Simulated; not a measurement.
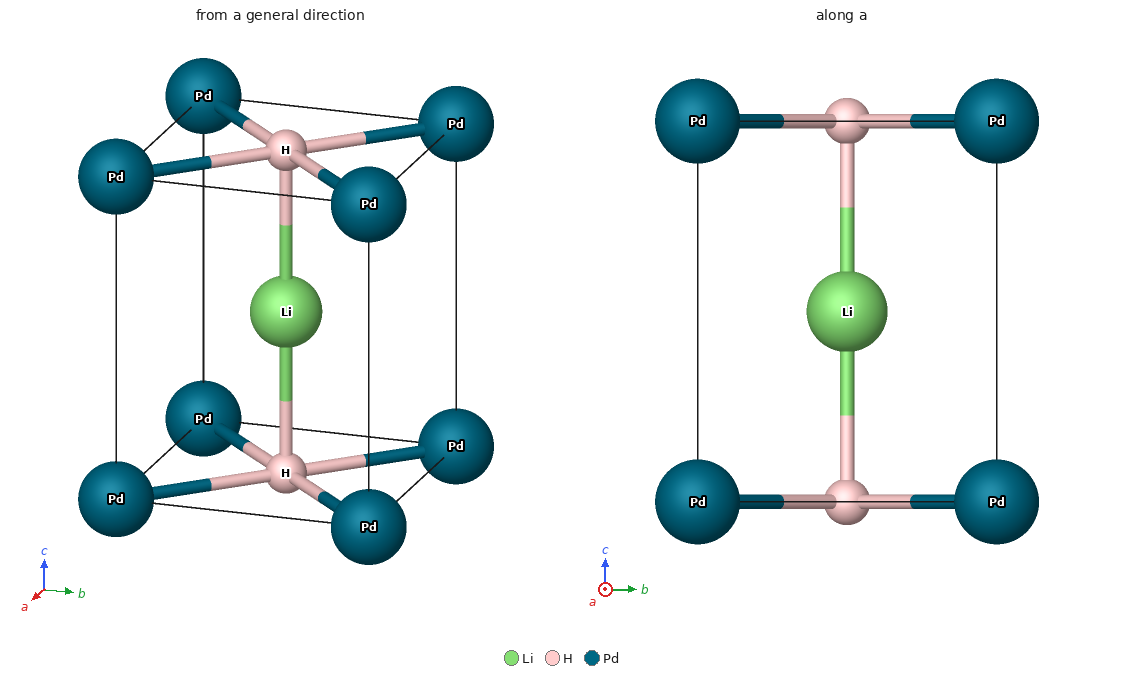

Ball-and-stick representation of a periodic structure, projected from a general direction and along the a axis. The wireframe shows the conventional unit cell.

Size of the cell: a = 2.693 Å, b = 2.693 Å, c = 3.430 Å, α = 90.00°, β = 90.00°, γ = 90.00°.

Q: Formula?

A: LiHPd. The cell holds 1 Li, 1 H, 1 Pd, counting shared atoms by their share.

Q: Identify the space group.

A: P4/mmm (No. 123), with Li on 1d, H on 1c and Pd on 1a.

Q: How is Li coordinated?

A: Each Li has two H in a linear arrangement at about 1.7 Å. Some metal-metal contacts may not be counted.

The cell started as a structure listed in the Materials Project. It was relaxed with DFT PBE, scalar-relativistic, plane waves, PAW under a constraint or pressure on the cell, so some stress remains.

At this level of theory the cell isn't at rest (compressed, at 25 GPa), so its distances can differ from those at equilibrium, the more so the softer the solid.

Time and hardware: the run behind this (3 atoms in its input) took 27 s on one thread (processor not recorded). The program was a development build.
